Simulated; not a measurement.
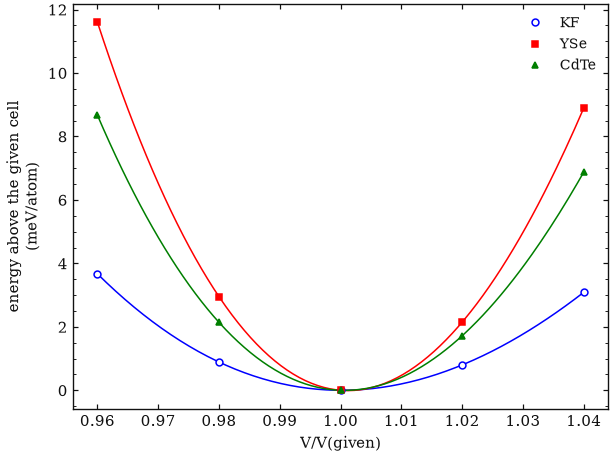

Plotted: energy above the given cell against V/V(given), with one curve for each compound, for CdTe, KF and YSe (all in space group Fm-3m (No. 225)).

How it was computed, with an electronic-structure code: plane-wave density functional theory, PAW datasets, Gaussian smearing 0.05 eV: equation of state, the given zero-pressure cell scaled in volume with shape and atoms relaxed (as far as symmetry leaves them free). Level: r2SCAN with D4, no spin polarisation.

- exact exchange fraction: 0
- fraction rule: fixed
- exchange screening: 0 1/Å
- wave cutoff: 500 eV

Settings that differ: KF: k mesh 8×8×8; YSe: k mesh 8×8×8; CdTe: k mesh 6×6×6; V(given) differs: KF 18.67 Å³/atom, YSe 23.67 Å³/atom, CdTe 27.78 Å³/atom.

Tabulate the plotted points.

KF:
```csv
V/V(given),energy above the given cell (meV/atom)
0.96,3.67
0.98,0.89
1.00,0.00
1.02,0.80
1.04,3.09
```

YSe:
```csv
V/V(given),energy above the given cell (meV/atom)
0.96,11.60
0.98,2.95
1.00,0.00
1.02,2.15
1.04,8.90
```

CdTe:
```csv
V/V(given),energy above the given cell (meV/atom)
0.96,8.67
0.98,2.14
1.00,0.00
1.02,1.72
1.04,6.88
```

Caveats: no spin-orbit coupling, which matters for these elements (CdTe).

Timing: 15 of the runs behind this (inputs of 2 atoms) took 0.86 to 1.4 s of wall time each (median 1.2 s), on 4 threads of Arm Neoverse V1. Launch command: `dft run input.yaml --threads 4 --pin off --max-ram 8192MiB --backend cpu --events-out ev --progress --plain --runs-dir out`. The hosts were shared, so the times are rough. The program was a development build.
